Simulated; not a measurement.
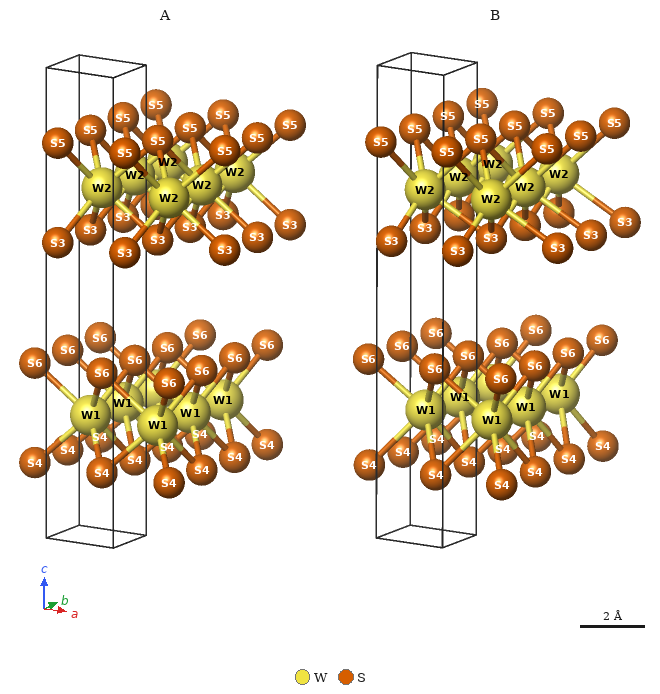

Two geometries of solid WS$_{2}$ (built on the WS2-type type): one is the relaxed structure, the other was perturbed away from it. The picture is a ball-and-stick view of the cell of the calculation, repeated 2 × 3 × 1 with one cell outlined, seen slightly off an axis.

Method: DFT PBE, scalar-relativistic, plane waves, PAW. Set-up: plane-wave cutoff 420 eV; k-point mesh 10 × 10 × 2; occupations gaussian; smearing width 0.05 eV; collinear spin.

Which is the distorted one, and what does the distortion cost?

Structure B is the perturbed one. The cell is strained by +0.8 % in a general direction near [2 3 1], +0.3 % roughly along [2 3 −1], −1.6 % along a (volume −0.5 %) and atoms are displaced by up to 0.28 Å (root mean square over those that move 0.21 Å) relative to the cell: S5 0.24 Å roughly along [−1 −1 0], W2 0.28 Å in a general direction near [−2 −1 0]. No relaxation follows. The energy rises by 262 meV per atom. Pressure: 0.0 GPa before, 0.3 GPa after. The principal stresses (compression positive) are 10.1 GPa in a general direction near [0 3 1], 0.3 GPa roughly along a, −9.6 GPa roughly along [2 3 −1]. The largest force is 6.1 eV/Å, on W2, roughly along [3 2 1]. The forces point partly back along the displacements (cosine −0.62). Among the bonded contacts that change: S–W 2.420 → 2.173 to 2.627 Å. The space group (tolerance 0.01 Å) goes from P6_3/mmc (No. 194) to P1 (No. 1).

Limits of the set-up: layers or molecules are held without a dispersion correction, so any spacing between them is unreliable.

Wall-clock times with 6 atoms in the input: PBE cell relaxation, 5.2 s; PBE single point, 14 s. They ran on 4 threads of Intel Xeon 6975P-C (Granite Rapids). Launch command: `dft run input.yaml --threads 4 --pin off --max-ram 7168MiB --backend cpu --events-out ev --progress --plain --runs-dir out`. Each time covers all that its run computed. The hosts were shared, so the times are rough. The program was a development build.
